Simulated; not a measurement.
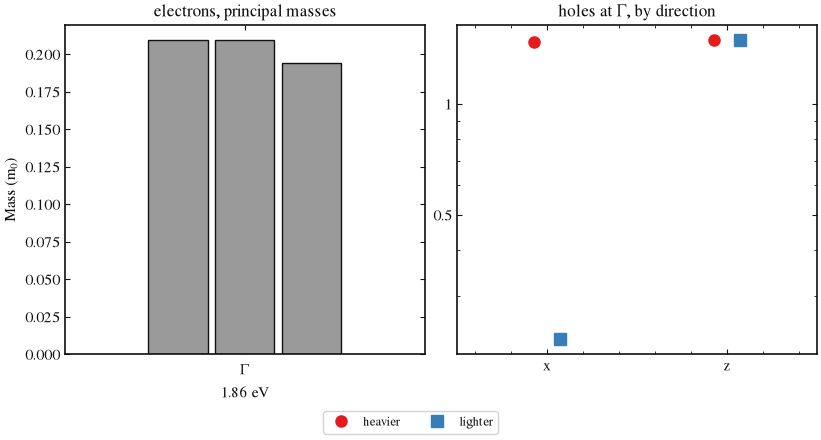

Effective masses at the band extrema of wurtzite AgI, space group P6_3mc (No. 186), 4 atoms in the cell, in a cell relaxed beforehand (a = 4.650 Å, c = 7.598 Å (hexagonal axes)), in units of the free-electron mass, from finite differences of the levels. Left, the three principal masses of each conduction valley, with its energy above the valence top; right, the masses of the bands that meet at the valence top.

Level of theory: r2SCAN, built-in PAW set, no spin polarisation, no spin-orbit coupling, 6×6×4 k mesh, 500 eV cutoff, fixed occupations.

What are the masses of the lowest valley?

Answer. It lies at Γ, 1.86 eV above the valence top, with one mass of 0.194 and two of 0.209. Its 1 equivalent valley gives a density-of-states mass N^(2/3) (m1 m2 m3)^(1/3) = 0.204.

How do the hole masses depend on direction?

Answer. Along x (in the plane) 1.47 and 0.23; along z (along c) 1.49 and 1.49.

Not shown: a further valence band at Γ, 0.063 eV under the top. Spin-orbit coupling would mix bands so close.

Spin-orbit coupling is left out, which matters for I. The PAW data sets were made with another functional. LDA, GGA and most meta-GGA functionals understate gaps. Without spin-orbit coupling the bands that meet at the top aren't the heavy and light holes of experiment. An understated gap makes light masses too light.

Run time: the run behind this (4 atoms in its input) took 43 s of wall time on one thread of Intel Xeon Platinum 8488C (Sapphire Rapids), with a peak memory of 0.71 GiB. Launch command: `dft run input.yaml --threads 1 --pin off --max-ram 3072MiB --backend cpu --events-out ev --progress --plain --runs-dir out`. The host was shared with other jobs. The program was a development build.
